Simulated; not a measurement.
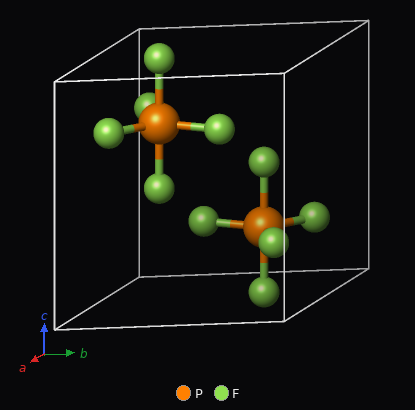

This ball-and-stick model is shown slightly off an axis. The edges of the conventional unit cell are marked. Finite groups of bonded atoms are drawn whole.

Edges and angles: a = 5.53 Å, b = 5.53 Å, c = 6.09 Å, α = 90.00°, β = 90.00°, γ = 120.00°.

**Read off the composition.**

PF$_{5}$. The cell holds 2 P, 10 F, counting shared atoms by their share.

**Determine the space group.**

P6_3/mmc (No. 194), with P on 2c, F on 6h and F on 4f.

**How many neighbours does P have, and of what kind?**

Each P has five F in a trigonal bipyramidal arrangement at about 1.5 to 1.6 Å.

**What does the coordination shell of F look like?**

Each F has one P at about 1.5 to 1.6 Å.

**What kind of network do the bonds form?**

The bonds build separate PF5 groups.

The initial geometry was a structure based on an entry of the Materials Project. What is shown is the relaxed result from DFT r2SCAN, scalar-relativistic, plane waves, PAW.

Run time: a run of the r2SCAN cell relaxation behind this (12 atoms in its input) took 49 s of wall time on 2 threads of Intel Xeon Platinum 8488C (Sapphire Rapids). The host was shared, and the program was a development build.
